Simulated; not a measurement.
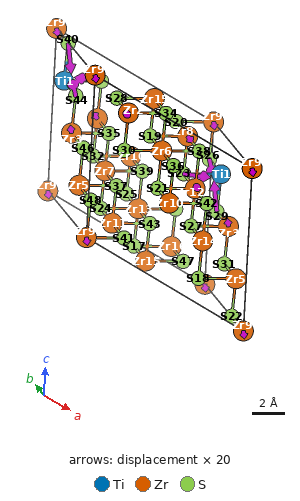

A relaxation of a defect cell of composition Zr15TiS32 (coarse preliminary run). The starting structure is drawn; purple arrows show the displacements, 20 times their true length.

A ball-and-stick model of the cell of the calculation, seen slightly off an axis.

Case: Ti on a Zr site (a), charge +0, atoms relaxed at the host's cell.

Method: DFT PBE, scalar-relativistic, plane waves, PAW. (plane-wave cutoff 420 eV; k-point mesh 1 × 1 × 1; occupations gaussian; smearing width 0.01 eV; collinear spin; atoms relaxed in a fixed cell; force threshold 0.025 eV/Å; at most 45 steps)

Question: Describe the change and its energy.

Answer: Over 3 geometry steps the energy falls by 0.291 eV per cell of the calculation. Largest force component: 0.72 eV/Å at the start, 0.012 eV/Å at the end. The largest moves, 0.11 Å, are those of S atoms. Largest moves by element: S 0.11 Å, Zr 0.03 Å. Ti stays in place. The cell doesn't change. Among the contacts that change: S–Ti 2.574 → 2.470 Å, S–Zr 2.574 → 2.570 Å. Among the angles between lasting bonds that change: S–Zr–S 88.6° → 85.0°, S–Zr–S 91.4° → 93.6°. The program noted that the starting moments weren't kept. Cost: 85 s on 4 threads of Arm Neoverse V1 (shared host), peak memory 2.1 GiB.
